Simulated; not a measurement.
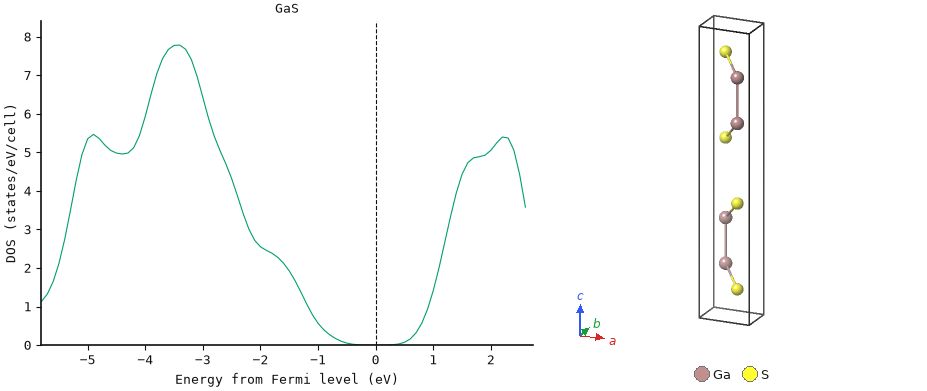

Density of states, beside the structure. Energies are counted from the Fermi level. The DOS curve is built from the levels of the k mesh with Gaussians 0.55 eV wide, which also blur the band edges; ripples of that width can come from the mesh.

The material is GaS, space group P6_3/mmc (No. 194), 8 atoms in the cell, relaxed with r2SCAN+rVV10; a = 3.580 Å, c = 15.563 Å (hexagonal axes).

Method: PBE, built-in PAW set, no spin polarisation, no spin-orbit coupling, 12×12×2 k mesh, 420 eV cutoff, Fermi-Dirac smearing of 0.02 eV.

### Metal or insulator, going by the density of states?

There is a gap; over the k points computed it is 1.62 eV (indirect; the smallest direct gap on the k mesh is 1.76 eV).

### Where is the tallest peak of the filled states in the window?

Within the window shown, the tallest peak of the filled states lies 2.6 eV under the valence-band top, at about 7.8 states per eV and cell.

LDA, GGA and most meta-GGA functionals understate gaps. The cell is at 3 GPa in this functional.

Run time: the PBE band structure behind this (8 atoms in its input) took 11 s of wall time on 2 threads of AMD EPYC 7R13 (Zen 3). Command: `dft run input.yaml --threads 2 --pin off --max-ram 18432MiB --backend cpu --events-out ev --progress --plain --runs-dir out`. The host was shared, so the time is rough. The program was a development build.
